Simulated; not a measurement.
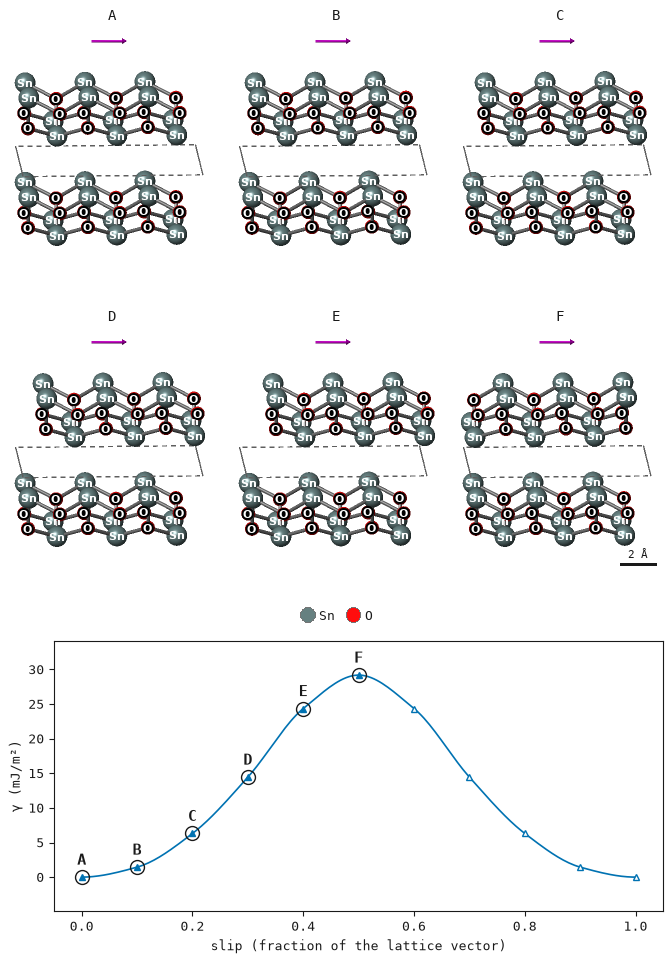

A scan of a crystal of SnO (Pmn2_1): the crystal above a cut along the (0 1 0) plane of the conventional cell (between a plane of Sn below and one of Sn above, 3.04 Å apart) is slid rigidly by fractions of an in-plane lattice vector 3.36 Å long (a generalised stacking fault). One cut stands in each cell, which starts 11.3 Å high; nothing is relaxed, and the dashed outline marks the cut, the arrow on top the direction of slip. The lettered frames are marked on the plot. Hollow markers are points alike by symmetry, not computed again. Style: ball-and-stick. Shown: the layers on both sides of the cut, from the side, nearly along the cut plane.

Theory: DFT LDA, scalar-relativistic, plane waves, PAW. (plane-wave cutoff 420 eV; k-point mesh 6 × 8 × 3; occupations gaussian; smearing width 0.05 eV; no spin polarisation). Energies (free energies at the smearing named) are counted from the cell as listed in its source, which wasn't relaxed.

> Read off the main features of the energy profile.

The curve starts and ends at zero, since a full lattice vector restores the crystal. Its highest computed point is 29.2 mJ/m² at slip 0.50, which the unstable stacking-fault energy of this rigid path equals or slightly exceeds. No local minimum shows among the points, so there is no metastable fault on this line. The path is symmetric about half-way. Relaxation across the fault would lower the values.

Limits of the set-up: without a dispersion correction the spacing of layers or molecules that only dispersion holds together is unreliable.

Time and hardware: 6 of the runs behind this (LDA single point; inputs of 8 atoms) needed 15 to 23 s of wall time each (median 16 s), on 2 threads of Intel Xeon at 2.7 GHz. Launch command: `dft run input.yaml --threads 2 --pin off --max-ram 5120MiB --backend cpu --events-out ev --progress --plain --runs-dir out`. The hosts were shared with other jobs. The program was a development build.
